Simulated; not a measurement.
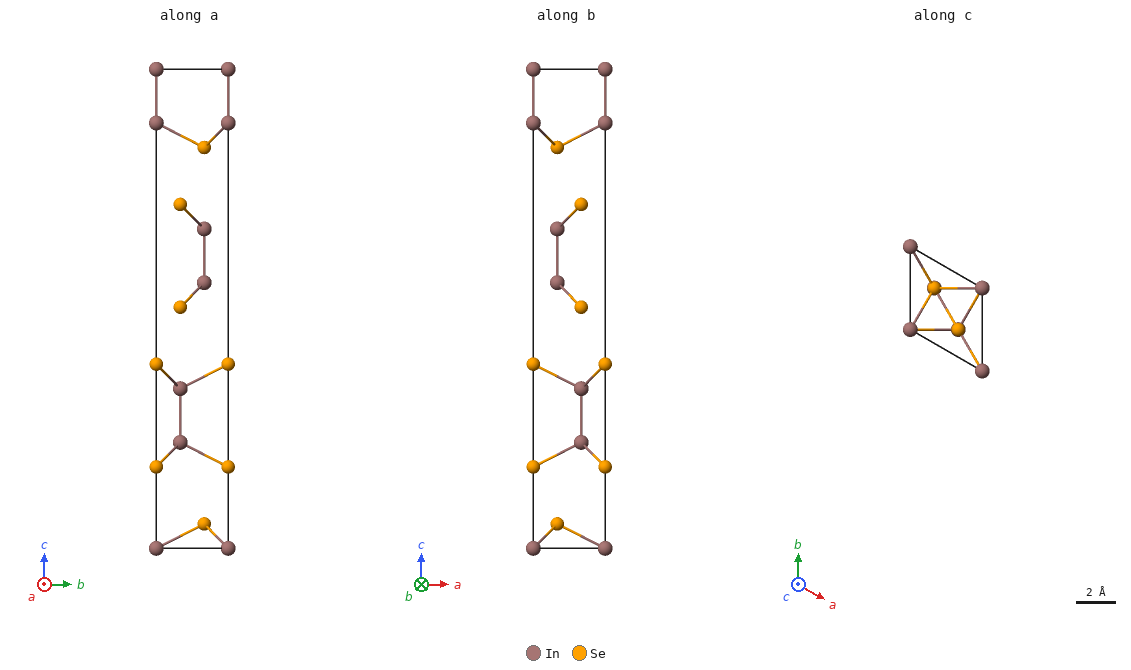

The crystal in a ball-and-stick representation, seen along the a axis, along the b axis and along the c axis. The frame is the conventional unit cell; atoms at its boundary are shown with their periodic copies.

Connected in the drawing: In–In up to 3.01 Å, In–Se up to 3.41 Å (cut-off distances).

The composition is InSe.

Q: What is In bonded to?

A: Three Se and one In in a distorted tetrahedral arrangement (about 2.8 Å to Se, 2.8 Å to In).

Q: What lies around Se?

A: Three In in a trigonal pyramidal arrangement at about 2.8 Å.

Q: What is the dimensionality of the bonded network?

A: The contacts within bonding distance build InSe layers parallel to (001).

The initial geometry was an entry, possibly a prediction, of the Crystallography Open Database. The cell was then strained or its atoms displaced on purpose. The program was used for an electronic-structure calculation on it.

At this level of theory the cell isn't at rest (stretched, at -5 GPa and forces up to 0.9 eV/Å), so its distances can differ from those at equilibrium, the more so the softer the solid.

The r2SCAN single point behind this (4 atoms in its input) needed 89 s (wall time) on one thread of Intel Xeon 6975P-C (Granite Rapids), with a peak memory of 1.3 GiB. Command: `dft run input.yaml --threads 1 --pin off --max-ram 2560MiB --backend cpu --events-out ev --progress --plain --runs-dir out`. The host was shared, so the time is rough. The program was a development build.
